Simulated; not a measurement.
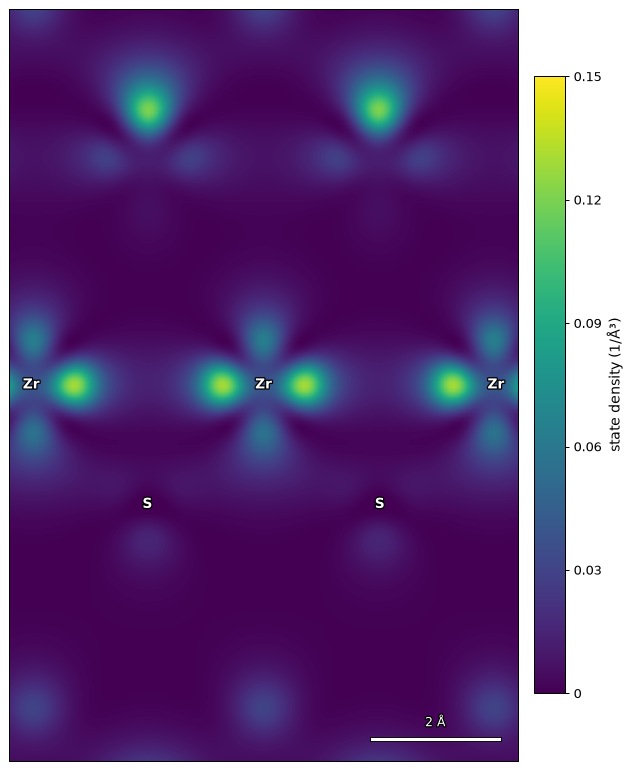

ZrS3. Density of the Kohn–Sham states from +1.1 to +1.8 eV about the valence-band maximum (the bottom of the conduction band), scaled to one electron a cell: a map on the (101) plane of the conventional cell.

Space group P2_1/m; not relaxed (largest force 0.4 eV/Å). The cell comes from a database of computed structures, not from a measurement.

Computed with DFT PBE, scalar-relativistic, plane waves, PAW.

In a PAW calculation such maps are meaningful between the atoms, not at the nuclei.

```
Zr S
1.0
     5.17848    0.00000    0.00000
     0.00000    3.65162    0.00000
    -1.18822    0.00000    9.12082
Zr S
2 6
Cartesian
  0.7002 2.7387 5.9449
  3.2901 0.9129 3.1760
  4.3183 2.7387 1.6044
  -0.3281 0.9129 7.5164
  0.7004 0.9129 4.0789
  3.2899 2.7387 5.0419
  1.7314 0.9129 7.5138
  2.2588 2.7387 1.6070
```

Which atoms and orbitals make up these states?

Projected on a minimal set of atomic orbitals (Löwdin), they are Zr 4d (70 %) and S 3p (25 %). In space (atomic cells sized by Bader volumes) the density divides as S about 55 % and Zr about 45 %. The two measures disagree here: the projection uses a minimal set of atomic orbitals, while the spatial cells share out diffuse density by volume. It nearly vanishes midway along the shortest S–S contact.

Cost of the run: 8.6 s on 2 threads of AMD EPYC 7R43 64-Core Processor (Zen 3) (shared host), peak memory 0.68 GiB.
